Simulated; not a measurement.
NbN

Input

```
crystal:
  lattice:
    - [0.0, 2.1945, 2.1945]
    - [2.1945, 0.0, 2.1945]
    - [2.1945, 2.1945, 0.0]
  atoms:
    - { symbol: Nb, position: [0.5, 0.5, 0.5] }
    - { symbol: "N", position: [0.0, 0.0, 0.0] }
basis:
  ecutwfc: 420
kpoints:
  mp_grid: { grid: [16, 16, 16] }
hamiltonian:
  xc: pbe
scf:
  occupations: { method: gaussian, width: 0.1 }
output:
  forces: true
  stress: true
  eigenvalues: true
  write_density: true
  write_potential: true
  elf: true
  volumetric_format: npy
relax:
  adjacent_minimum: "off"
  f_tol: 0.005
  max_steps: 80
  cell: { stress_tol: 0.05 }
```

Launched as:

```sh
dft run input.yaml --threads 1 --pin off --max-ram 2560MiB --backend cpu --events-out ev --progress --plain --runs-dir out
```

Below, planes, directions and counts refer to the conventional cell (a = 4.42 Å, b = 4.42 Å, c = 4.42 Å, α = 90.00°, β = 90.00°, γ = 90.00°).

The fields are those of the run's last geometry, not of the input's.

Space group Fm-3m.

Computed with DFT PBE, scalar-relativistic, plane waves, PAW.

### Predict the valence pseudo-density and electron localisation function between the atoms.

Nb–N (2.21 Å): ρ is about 0.53 e/Å³ halfway; the ELF peaks at about 0.80 in the valence shell of N, 0.6 Å from its nucleus, and is about 0.15 at the midpoint; no shared electron pair shows on this line.

### Metal or insulator at this level of theory?

It has no gap at the Fermi level in this calculation; for some compounds with open d or f shells that is a failure of the functional, or of the magnetic order tried, and not a property.

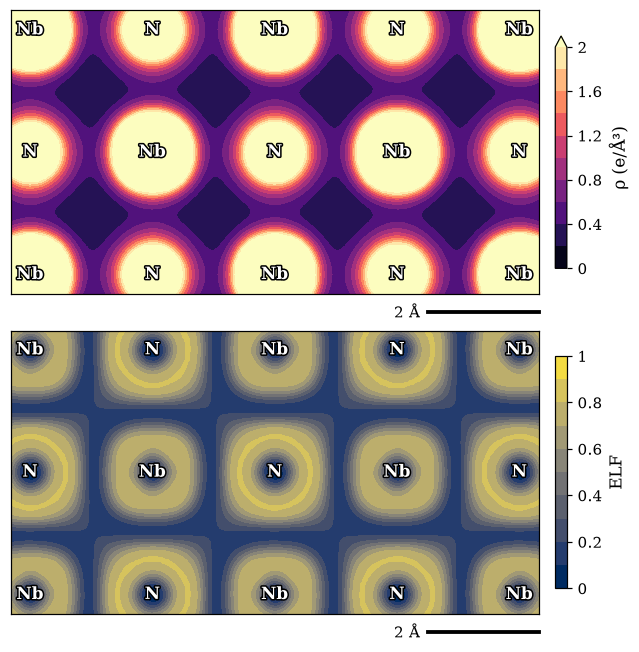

Computed valence pseudo-density and electron localisation function on the (010) plane of the conventional cell, in this order. 

Time and hardware: a run of the PBE cell relaxation behind this (2 atoms in its input) took 24 s on one thread of Arm Neoverse V1. The host was shared with other jobs. The program was a development build.
